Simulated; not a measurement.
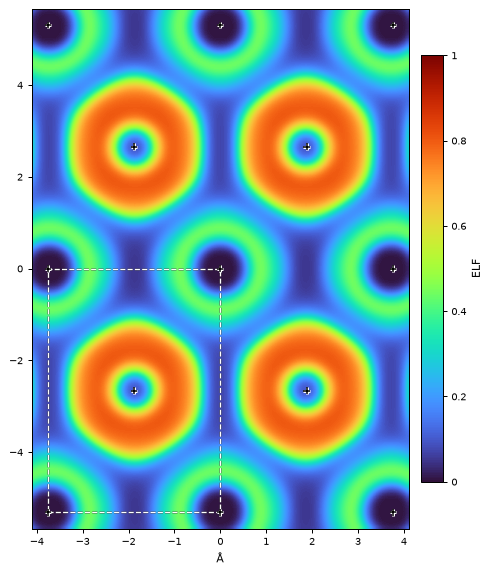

The ELF on a plane through atoms (crosses mark nuclei in the plane).

The calculation used Kohn-Sham DFT of a periodic cell, HSE06, built-in PAW.

Candidates:
A. WS2, a = 3.18 Å, b = 3.18 Å, c = 16.95 Å, α = 90.00°, β = 90.00°, γ = 120.00°. Space group P-6m2; a structure from a database of computed crystals, not necessarily the ambient phase.
B. TiPd, a = 3.20 Å, b = 3.20 Å, c = 3.20 Å, α = 90.00°, β = 90.00°, γ = 90.00°. Space group Pm-3m; computed pressure about −6 GPa in this cell.
C. PbSe, a = 3.76 Å, b = 3.76 Å, c = 3.76 Å, α = 90.00°, β = 90.00°, γ = 90.00°. Space group Pm-3m; a structure from a database of computed crystals, not necessarily the ambient phase.

Which system is this?

Candidate C: PbSe on the (11̄0) plane of the conventional cell, which holds Pb and Se. Pb–Se (3.26 Å): the ELF is about 0.25 at the midpoint.

Wall times: HSE06 single point (2 runs, 2 atoms), 14 to 29 s each; HSE06 band structure (3 atoms), 53 s. They ran on one NVIDIA H100 GPU, with 2 threads of AMD EPYC 7R13 (Zen 3). This isn't a like-for-like benchmark. The hosts were shared, so the times are rough. The program was a development build.
